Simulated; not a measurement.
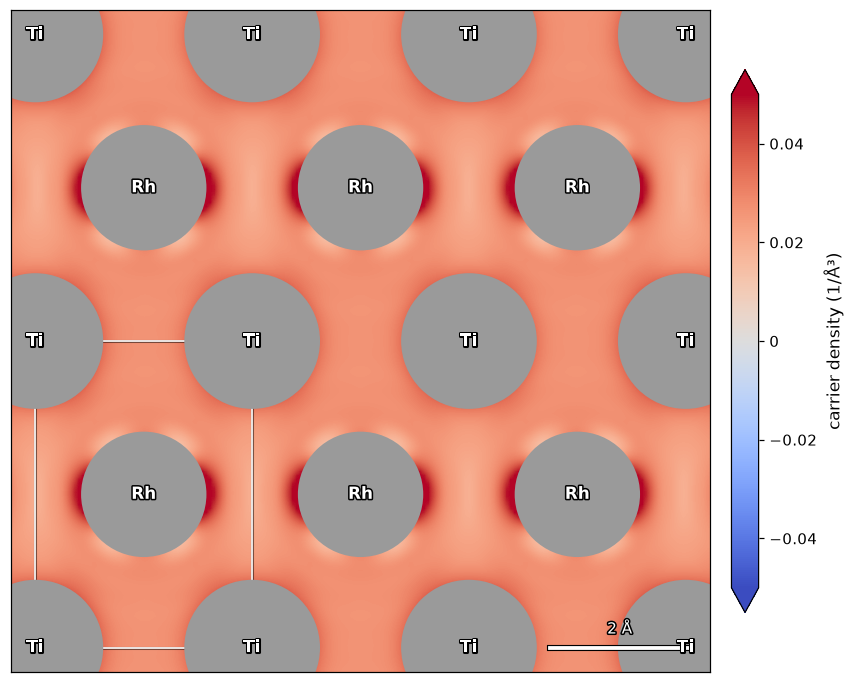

TiRh. Where the extra electron sits when 0.5 electron is added to the 2-atom cell of the calculation (uniform compensating background, atoms fixed); the change of density for each carrier, counted positive where the carrier is: a map on the (101̄) plane of the conventional cell, with grey discs over the atomic cores. Cores are masked to 1.0 Å (Ti) and 0.9 Å (Rh).

Space group Pm-3m; the calculation finds a residual pressure of about −8 GPa at this fixed cell. The cell comes from a database of computed structures, not from a measurement.

These are results of an electronic-structure code, DFT PBEsol, scalar-relativistic, plane waves, PAW, not measurements.

In a PAW calculation such maps are meaningful between the atoms, not at the nuclei.

```cif
data_structure
_symmetry_space_group_name_H-M 'P 1'
_symmetry_Int_Tables_number 1
_cell_length_a 3.1152
_cell_length_b 3.1152
_cell_length_c 3.1152
_cell_angle_alpha 90.000
_cell_angle_beta 90.000
_cell_angle_gamma 90.000
_cell_volume 30.23
loop_
_atom_site_label
_atom_site_type_symbol
_atom_site_fract_x
_atom_site_fract_y
_atom_site_fract_z
_atom_site_occupancy
Ti1 Ti 0.50000 0.50000 0.50000 1
Rh1 Rh 0.00000 0.00000 0.00000 1
```

**Describe the change of density.**

Summed over atomic cells sized by the Bader volumes, the added electron divides as Rh about 60 % and Ti about 40 %; these cells fill 35 % (Ti) and 65 % (Rh) of the volume, so no element is strongly preferred.
Over the whole cell, outside the cores, it is densest at the edge of the masked core of Rh.
The counter-flow of charge adds up to under 0.1 e for each carrier.
These are shares of the net change, screening included; the states that take the carrier can be more concentrated.
This is very heavy doping, far beyond the dilute limit.

Two timed runs behind this (inputs of 2 atoms) took 11 s of wall time each, on one thread of Arm Neoverse V2. Launch command: `dft run input.yaml --threads 1 --pin off --max-ram 2560MiB --backend cpu --events-out ev --progress --plain --runs-dir out`. The hosts were shared with other jobs. The program was a development build.
